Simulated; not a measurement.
# Single-point calculation of Al (part 2 of 2)

Al (slab, 36 atoms in the cell); DFT PBE+D3(BJ), scalar-relativistic, plane waves, PAW, no spin polarisation; cutoff 420 eV, 3×3×1 k-mesh, Gaussian smearing of 0.1 eV. The structure derives from an entry of the Crystallography Open Database. It belongs to a series of runs on one base structure; here: the slab at its places in the relaxed adsorbed structure.

Output, continued
```
  k-point 2: bands = ["-11.0026", "-10.3160", "-9.7645", "-9.0874", "-8.9706", "-8.9292", "-8.2975", "-8.2528", "-7.7576", "-7.7090", "-7.6010", "-7.5450", "-7.0834", "-7.0358", "-6.8714", "-6.3930", "-5.6364", "-5.6118", "-5.5933", "-5.5582", "-5.4934", "-4.9093", "-4.8538", "-4.8036", "-4.4500", "-4.4239", "-4.3830", "-4.2125", "-4.1452", "-3.7056", "-3.6627", "-3.0437", "-3.0145", "-2.8191", "-2.7660", "-2.5580", "-2.5107", "-2.4920", "-2.4323", "-2.4057", "-2.3075", "-2.2623", "-2.2053", "-2.1580", "-2.1052", "-1.8676", "-1.8242", "-1.7819", "-1.4673", "-1.2609", "-1.1947", "-0.6102", "-0.5344", "-0.4503", "-0.4184", "-0.3560", "0.0279", "0.0986", "0.1853", "0.2725", "0.3172", "0.3469", "0.3557", "0.6205", "0.6435", "0.7370", "0.8355", "0.9035", "0.9338", "1.0544", "1.5164", "1.6295", "1.7015", "1.7572", "1.8056", "1.9919", "2.0629", "2.4258", "2.4286", "2.6455", "2.6731", "2.7488", "2.7936", "2.8306", "2.8706", "2.9191", "2.9628", "2.9812", "3.0458", "3.0625"]
  k-point 4: bands = ["-10.7752", "-10.1029", "-10.0715", "-9.5404", "-9.3977", "-8.8742", "-8.8386", "-8.1776", "-7.4002", "-7.3736", "-7.3133", "-6.7298", "-6.7150", "-6.6680", "-6.6110", "-6.1897", "-6.1536", "-5.9761", "-5.5280", "-5.5016", "-5.3788", "-5.3741", "-4.7440", "-4.7147", "-4.6048", "-4.2110", "-4.1792", "-4.1241", "-4.0209", "-3.9775", "-3.9456", "-3.8887", "-3.5737", "-3.5291", "-3.3491", "-3.3128", "-3.2547", "-2.9507", "-2.7383", "-2.2764", "-2.0804", "-2.0543", "-1.6605", "-1.6341", "-1.5977", "-1.4489", "-1.3859", "-1.2990", "-1.2694", "-1.2291", "-0.9893", "-0.8186", "-0.6223", "-0.6128", "-0.2756", "-0.2598", "-0.1935", "-0.1148", "0.1568", "0.3914", "0.4167", "0.5117", "0.8662", "0.8922", "0.9221", "1.0092", "1.0320", "1.0637", "1.2054", "1.2515", "1.2795", "1.3096", "1.6751", "1.7148", "1.7333", "1.8623", "1.8877", "2.2158", "2.3121", "2.4994", "2.5314", "2.8536", "2.8870", "2.9831", "3.0152", "3.0529", "3.0884", "3.1872", "3.2096", "3.2873"]
```

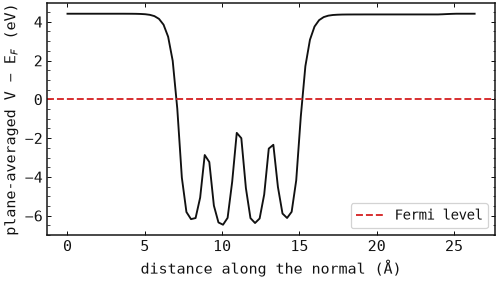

Figure 1. Plane average of the electrostatic potential energy of an electron across the cell, from the Fermi level. The vacuum level lies 4.38 eV above the Fermi level on the upper side and 4.42 eV on the lower.

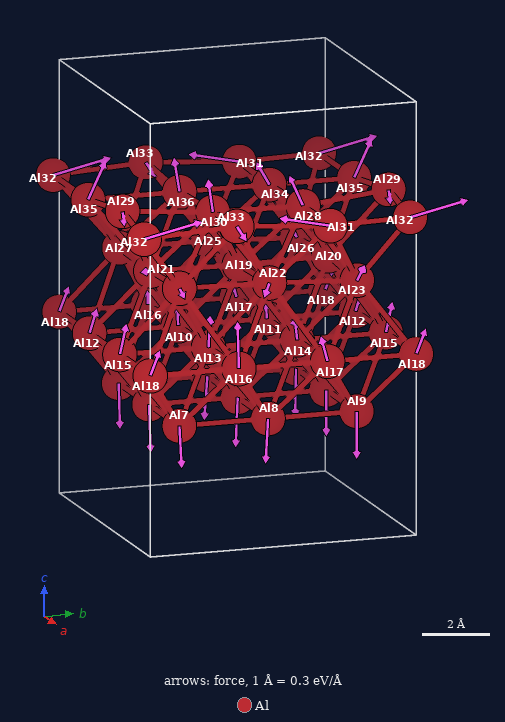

Figure 2. Forces on the atoms as pink arrows (ball-and-stick view of the cell of the calculation, with the vacuum cut short, seen slightly off an axis; atoms are numbered from 1 in the order of the input). The largest act on Al32 (0.57 eV/Å); Al31 (0.50 eV/Å); Al5 (0.48 eV/Å); Al3 (0.47 eV/Å), among others. The geometry is not a stationary point of this energy.

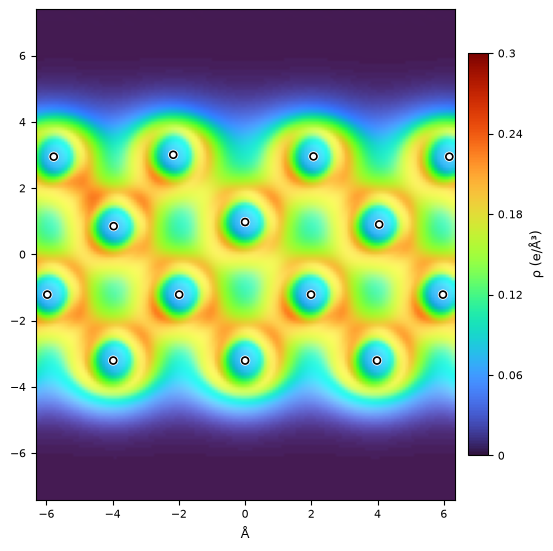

Figure 3. Valence pseudo-density on the (11̄0) plane of the calculation cell, a cut from vacuum to vacuum. Circles mark the nuclei in the plane (Al). Al–Al (2.77 Å): ρ is about 0.22 e/Å³ halfway. Al–Al (2.82 Å): ρ at the midpoint is about 0.21 e/Å³. Al–Al (2.88 Å): ρ at the midpoint is about 0.2 e/Å³. Al–Al (2.95 Å): ρ is about 0.18 e/Å³ halfway. The density dies away to nearly zero in the vacuum. The plotted fields are those of the smooth pseudo-waves, so they aren't physical inside the PAW spheres.

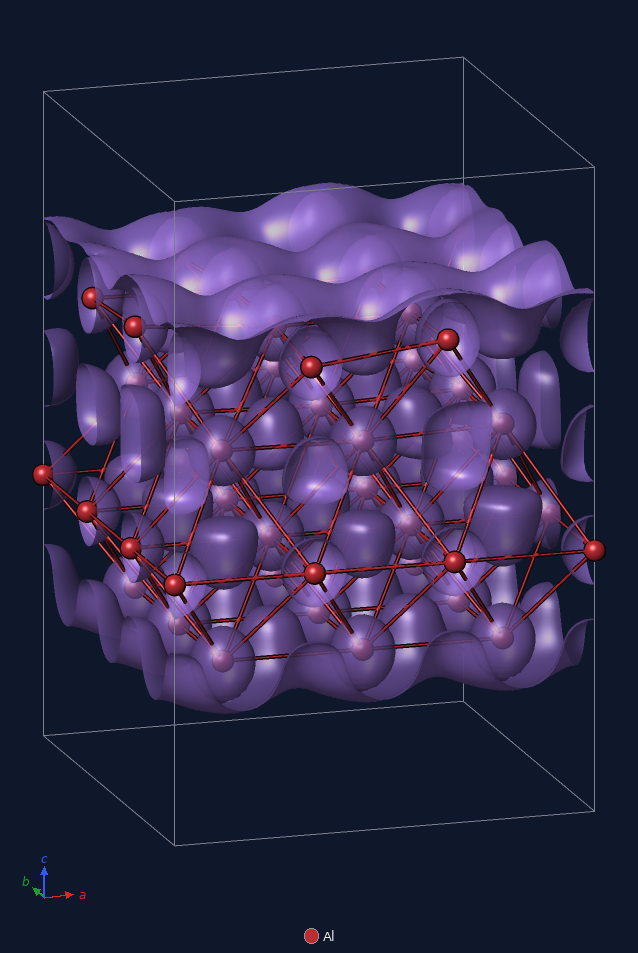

Figure 4. Isosurface of the valence charge density (pseudo) at 0.15 e/Å³ (purple), seen slightly off an axis. Sticks mark near contacts. At this value the density is joined into sheets; it holds about 80 % of the electrons treated as valence. On the grid the lowest density along these lines, outside the cores, is 0.27 e/Å³ (Al–Al, 2.62 Å), 0.23 e/Å³ (Al–Al, 2.76 Å), 0.21 e/Å³ (Al–Al, 2.80 Å) and 0.21 e/Å³ (Al–Al, 2.84 Å).

The run was set up as follows.

Input
```yaml
crystal:
  lattice:
    - [8.4486369609, 0.0, 0.0]
    - [0.0, 8.4486369609, 0.0]
    - [0.0, 0.0, 26.6298884869]
  atoms:
    - { symbol: Al, position: [0.1666666667, 0.1666666667, 0.3004143259] }
    - { symbol: Al, position: [0.1666666667, 0.5, 0.3004143259] }
    - { symbol: Al, position: [0.1666666667, 0.8333333333, 0.3004143259] }
    - { symbol: Al, position: [0.5, 0.1666666667, 0.3004143259] }
    - { symbol: Al, position: [0.5, 0.5, 0.3004143259] }
    - { symbol: Al, position: [0.5, 0.8333333333, 0.3004143259] }
    - { symbol: Al, position: [0.8333333333, 0.1666666667, 0.3004143259] }
    - { symbol: Al, position: [0.8333333333, 0.5, 0.3004143259] }
    - { symbol: Al, position: [0.8333333333, 0.8333333333, 0.3004143259] }
    - { symbol: Al, position: [0.3333333333, 0.3333333333, 0.3751935662] }
    - { symbol: Al, position: [0.3333333333, 0.6666666667, 0.3751935662] }
    - { symbol: Al, position: [0.3333333333, 0.0, 0.3751935662] }
    - { symbol: Al, position: [0.6666666667, 0.3333333333, 0.3751935662] }
    - { symbol: Al, position: [0.6666666667, 0.6666666667, 0.3751935662] }
    - { symbol: Al, position: [0.6666666667, 0.0, 0.3751935662] }
    - { symbol: Al, position: [0.0, 0.3333333333, 0.3751935662] }
    - { symbol: Al, position: [0.0, 0.6666666667, 0.3751935662] }
    - { symbol: Al, position: [0.0, 0.0, 0.3751935662] }
    - { symbol: Al, position: [0.5074069364, 0.5036284787, 0.4547519801] }
    - { symbol: Al, position: [0.5057162738, 0.8393710753, 0.4565045922] }
    - { symbol: Al, position: [0.5026638777, 0.1721349849, 0.4556866825] }
    - { symbol: Al, position: [0.8429616518, 0.5019754505, 0.4586944974] }
    - { symbol: Al, position: [0.8337058002, 0.8349850221, 0.4527894682] }
    - { symbol: Al, position: [0.8344300927, 0.1671398036, 0.4603906881] }
    - { symbol: Al, position: [0.1725276283, 0.5009746199, 0.4580283411] }
    - { symbol: Al, position: [0.1712422682, 0.8347012939, 0.4527625683] }
    - { symbol: Al, position: [0.1644829185, 0.1686317421, 0.4574800265] }
    - { symbol: Al, position: [0.6821432277, 0.6836024247, 0.5316186799] }
    - { symbol: Al, position: [0.6551680835, 0.0140628605, 0.5404300421] }
    - { symbol: Al, position: [0.6709404705, 0.3480995562, 0.5324515479] }
    - { symbol: Al, position: [0.0147918002, 0.6720027825, 0.5338221384] }
    - { symbol: Al, position: [-0.0109076782, -0.0191045515, 0.5337902112] }
    - { symbol: Al, position: [0.0066033587, 0.323211471, 0.5413464708] }
    - { symbol: Al, position: [0.3458346783, 0.6718411188, 0.5316652681] }
    - { symbol: Al, position: [0.3247577809, -0.0023868178, 0.5297705908] }
    - { symbol: Al, position: [0.3443994056, 0.3345099749, 0.5318988252] }
basis:
  ecutwfc: 420
kpoints:
  mp_grid: { grid: [3, 3, 1] }
hamiltonian:
  xc: pbe
  dispersion: d3bj
scf:
  occupations: { method: gaussian, width: 0.1 }
output:
  forces: true
  eigenvalues: true
  write_density: true
  volumetric_format: npy
efield:
  axis: 3
  dipole_correction: true
  ramp_width: 0.04
```

Launched with:
```bash
dft run input.yaml --threads 4 --pin off --max-ram 10240MiB --backend cpu --events-out ev --progress --plain --runs-dir out
```

Summary

| quantity | value |
| --- | --- |
| outcome | converged |
| electrons treated | 108 |
| free energy | −19350.3621 eV |
| work function, top face | 4.38 eV |
| work function, bottom face | 4.42 eV |
| Fermi energy | −0.483 eV |
| gap on the k-point mesh | none (metallic) |
| work function (upper face) | 4.38 eV |
| largest force (length of the vector) | 0.568 eV/Å |
| hardware | 4 threads of Intel Xeon @ 2.90GHz (Ice Lake), 192 GiB of memory available, shared host |
| wall time | 23 s (CPU time 84 s) |
| peak memory | 3.4 GiB |
